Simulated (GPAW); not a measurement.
System: wurtzite BN, space group P6_3mc (No. 186), 4 atoms in the cell; a = 2.554 Å, c = 4.227 Å (hexagonal axes). Starting point: PBE, GPAW PAW data sets (gpaw-data 1.2.1), no spin polarisation, no spin-orbit coupling, 6×6×4 k mesh, 600 eV cutoff, Fermi-Dirac smearing of 0.001 eV (GPAW 26.7.0). Many-body step: G0W0 with response cutoff 100 eV, frequency model plasmon pole and response bands 54, extrapolated in the response cutoff.

In PBE the smallest gap over these k points is 5.18 eV, with direct gaps of 8.24 eV at (0.17, 0.00, 0.00), 8.33 eV at Γ and 10.57 eV at K.

Q: What does G0W0 give?

A: Over the k points that were corrected, the smallest gap goes from 5.18 eV in PBE (Γ to K) to 6.62 eV in G0W0 (Γ to K), a change of +1.44 eV (+28 %). Counted from the valence top, the lowest empty level moves by +1.76 eV at (0.17, 0.00, 0.00), +1.90 eV at Γ and +1.44 eV at K: a spread of 0.46 eV on a mean of 1.70 eV, so one scissor shift describes this level only roughly. Only two empty levels a point were corrected, so a higher one could drop under them. The top filled level also moves against the valence top, by −0.55 eV at K. The quasiparticle weight (renormalisation factor) lies between 0.81 and 0.85 for the top filled and first empty levels.

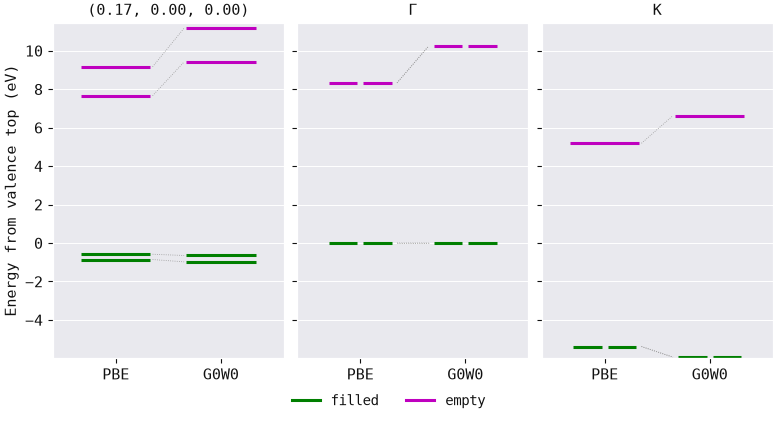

Levels at (0.17, 0.00, 0.00), Γ and K in PBE and in G0W0, each set counted from its own valence top. Degenerate partners of corrected states are drawn at the same energy at named points, and can be missing at the others.

| k point | PBE direct gap (eV) | G0W0 direct gap (eV) |
| --- | --- | --- |
| (0.17, 0.00, 0.00) | 8.24 | 10.07 |
| Γ | 8.33 | 10.23 |
| K | 10.57 | 12.56 |

The k mesh is coarse (spacing up to 0.47 Å⁻¹), so the values aren't converged. The quasiparticle gap is taken among the few k points that were corrected. The long-wavelength limit can be off by a per cent or two. The usual form of BN is layered hexagonal. The mesh is finite, so these values aren't fully converged.

The GPAW run behind this (4 atoms in its input) took 1.7 min on one thread of Intel Xeon 6975P-C (Granite Rapids). The host was shared, so the time is rough.
